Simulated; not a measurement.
A periodic structure is given below.

```xyz
4
Lattice="3.1009 0.0000 0.0000 0.0000 4.3854 0.0000 0.0000 0.0000 3.1009" Properties=species:S:1:pos:R:3 pbc="T T T"
W     0.0000    2.1927    0.1250
C     0.0000    0.0000    0.0000
W     1.5505    0.0000    1.6755
C     1.5505    2.1927    1.5505
```

> Say what kind of structure these coordinates give.

The structure is one of WC. Space group Imm2 (No. 44), lattice body-centred orthorhombic. In the cell are 2 W, 2 C, which makes 2 formula units. W bonds to six C in a distorted octahedral arrangement at 2.11 to 2.28 Å. C bonds to six W in a distorted octahedral arrangement at 2.11 to 2.28 Å. Some metal-metal contacts may not be counted. The bonds build a three-dimensional framework.

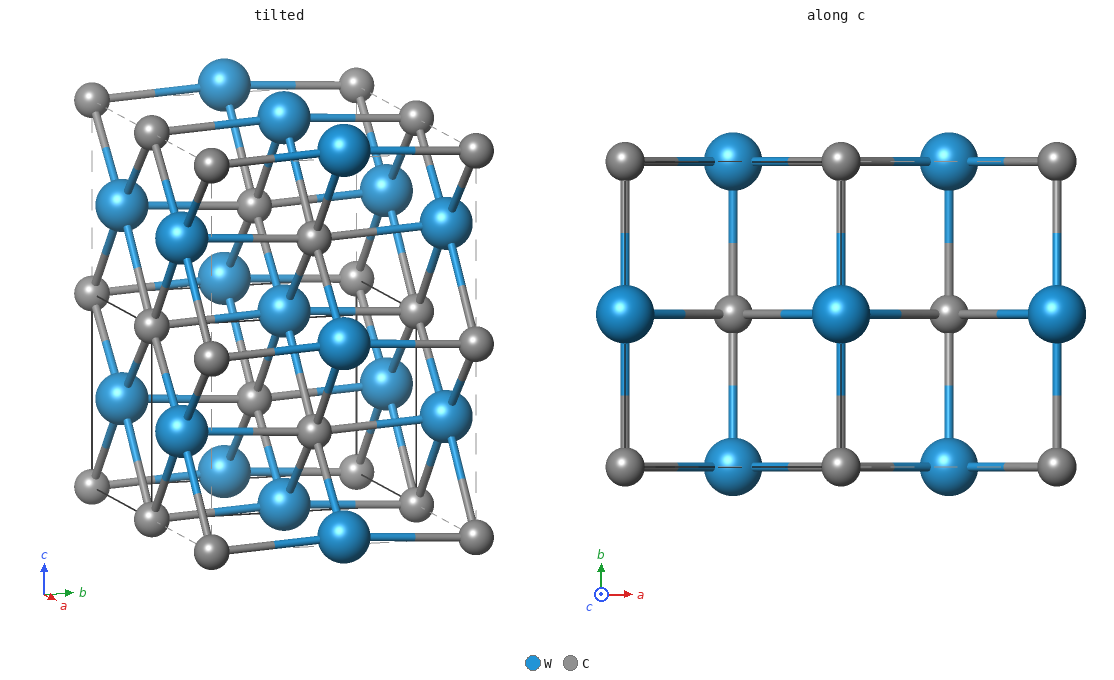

Structure drawing (ball-and-stick), viewed slightly off an axis and along the c axis. The structure is repeated 2×1×2 times; solid lines mark one conventional unit cell. Colours: tungsten blue, carbon grey.

The starting point was a structure listed in the Materials Project. The cell was then strained or its atoms displaced on purpose. It was the input of a calculation with the program.

The r2SCAN single point behind this (2 atoms in its input) took 52 s of wall time on one thread of AMD EPYC 7R43 (Zen 3), with a peak memory of 0.8 GiB. Command: `dft run input.yaml --threads 1 --pin off --max-ram 2560MiB --backend cpu --events-out ev --progress --plain --runs-dir out`. The host was shared with other jobs. The program was a development build.
